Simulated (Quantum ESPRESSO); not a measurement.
**Sc: 7 runs along one coordinate**

System: Sc (2 atoms in the cell).
Method: Kohn-Sham DFT of a periodic cell, PBEsol, GBRV 1.5 PBEsol, no spin polarisation (Quantum ESPRESSO 7.5).

The 7 runs differ only in the geometry, by an even scaling of the cell at fixed fractional positions. The structure derives from an entry of the Crystallography Open Database.

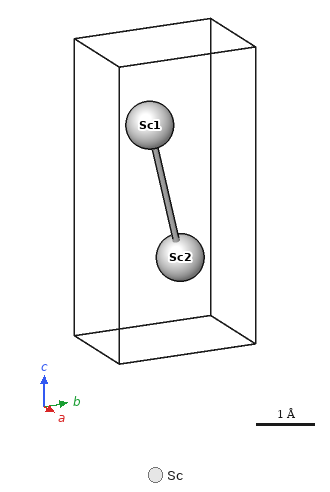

Figure 1. The structure of run 4 (ball-and-stick view of the cell of the calculation, seen slightly off an axis; atoms are numbered from 1 in the order of the input). An atom can appear more than once, as a periodic image.

**Input file of run 4**
```
&CONTROL
  calculation = 'scf'
  prefix = 'pwscf'
  outdir = './tmp'
  pseudo_dir = './pseudo'
  tprnfor = .true.
  tstress = .true.
  disk_io = 'low'
/
&SYSTEM
  ibrav = 0
  celldm(1) = 8
  nat = 2
  ntyp = 1
  ecutwfc = 45
  ecutrho = 360
  nbnd = 18
  occupations = 'smearing'
  smearing = 'fd'
  degauss = 0.00367493
/
&ELECTRONS
  conv_thr = 4d-10
  electron_maxstep = 120
  mixing_beta = 0.5
/
ATOMIC_SPECIES
Sc    44.9559 sc_pbesol_v1.uspp.F.UPF
CELL_PARAMETERS alat
  0.7816379682983   0.0000000000000   0.0000000000000
 -0.3908189841492   0.6769183371034   0.0000000000000
  0.0000000000000   0.0000000000000   1.2456365966236
ATOMIC_POSITIONS crystal
Sc     0.6666666667    0.3333333333    0.7500000000
Sc     0.3333333333    0.6666666667    0.2500000000
K_POINTS automatic
9 9 5 0 0 0
```

**File pp_density.in of run 4**
```
&INPUTPP
  prefix = 'pwscf'
  outdir = './tmp'
  filplot = 'density.dat'
  plot_num = 0
/
&PLOT
  nfile = 1
  filepp(1) = 'density.dat'
  iflag = 3
  output_format = 6
  fileout = 'density.cube'
/
```

**File pp_potential.in of run 4**
```
&INPUTPP
  prefix = 'pwscf'
  outdir = './tmp'
  filplot = 'potential.dat'
  plot_num = 11
/
&PLOT
  nfile = 1
  filepp(1) = 'potential.dat'
  iflag = 3
  output_format = 6
  fileout = 'potential.cube'
/
```

Command:
```bash
OMP_NUM_THREADS=1 mpirun -n 2 pw.x -nk 2 -in pw.in > pw.out
OMP_NUM_THREADS=1 mpirun -n 1 pp.x -in pp_density.in > pp_density.out
OMP_NUM_THREADS=1 mpirun -n 1 pp.x -in pp_potential.in > pp_potential.out
```

Lattice vectors (Å) and fractional positions of run 4:
```
   3.309000    0.000000    0.000000
  -1.654500    2.865678    0.000000
   0.000000    0.000000    5.273300
Sc  0.666667  0.333333  0.750000
Sc  0.333333  0.666667  0.250000
```

Run 6 has the same physical settings and fractional positions; its lattice vectors (Å) are:
```
   3.352544    0.000000    0.000000
  -1.676272    2.903389    0.000000
   0.000000    0.000000    5.342693
```

**Results, with one run withheld**

| run | volume per atom (Å³) | free energy per atom, from the lowest run given (meV) | pressure (GPa) |
| --- | --- | --- | --- |
| 1 | 23.502 | 0.00 | 0.42 |
| 2 | 24.002 | 0.45 | −0.77 |
| 3 | 24.502 | 4.47 | −1.87 |
| 4 | 25.002 | 11.76 | −2.87 |
| 5 | 25.502 | 22.02 | −3.77 |
| 6 | 26.002 | ? | ? |
| 7 | 26.502 | 50.46 | −5.37 |

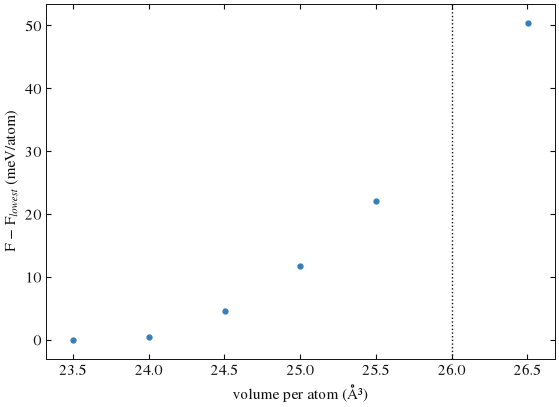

Figure 2. Free energy per atom of the runs given; the dotted line marks run 6.

What should run 6 give?

A cubic polynomial in V^(−2/3) (the Birch–Murnaghan form), fitted to the 6 runs given, misses them by under 0.01 meV per atom. With x = V^(−2/3) − 0.11758 Å⁻², it reads F = 8.4825 − 4817.2 x + 6.6899e+05 x² − 1.7281e+06 x³ (meV per atom). At run 6 it gives 35.00 meV per atom, and the run itself gives 35.00. The slope of the fit gives a pressure −dF/dV of −4.57 GPa there, and the run prints −4.61 GPa. The fit has its minimum at 23.690 Å³ per atom, where V d²F/dV² gives 57.4 GPa. Cell shape and fractional positions are held, so this is the stiffness under even scaling; the relaxed bulk modulus wasn't computed.

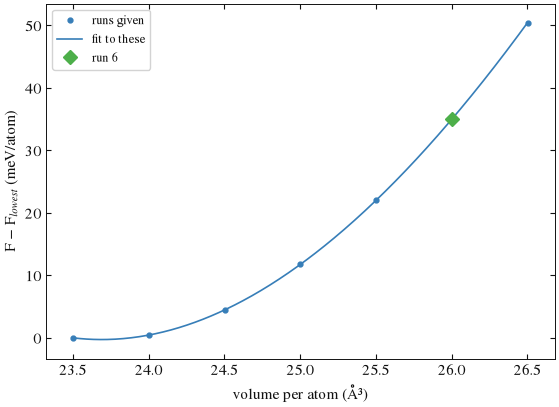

Figure 3. The fit and the withheld run.

**Some lines of the output (run 6)**
```
[...]
     unit-cell volume          =     350.9430 (a.u.)^3
     number of k points=    36  Fermi-Dirac smearing, width (Ry)=  0.0037
     total energy              =    -188.47611748 Ry
     total energy              =    -188.48152182 Ry
     total energy              =    -188.48177100 Ry
     total energy              =    -188.48179077 Ry
     total energy              =    -188.48179758 Ry
     total energy              =    -188.48179747 Ry
     total energy              =    -188.48179760 Ry
     the Fermi energy is     8.5356 ev
!    total energy              =    -188.48179760 Ry
     The total energy is F=E-TS. E is the sum of the following terms:
     Computing stress (Cartesian axis) and pressure
          total   stress  (Ry/bohr**3)                   (kbar)     P=      -46.10
```

Timing: 7 timed runs behind this (PBEsol single point; inputs of 2 atoms) took 13 to 16 s of wall time each (median 14 s), on 2 MPI ranks of Arm Neoverse V1. The hosts were shared, so the times are rough.
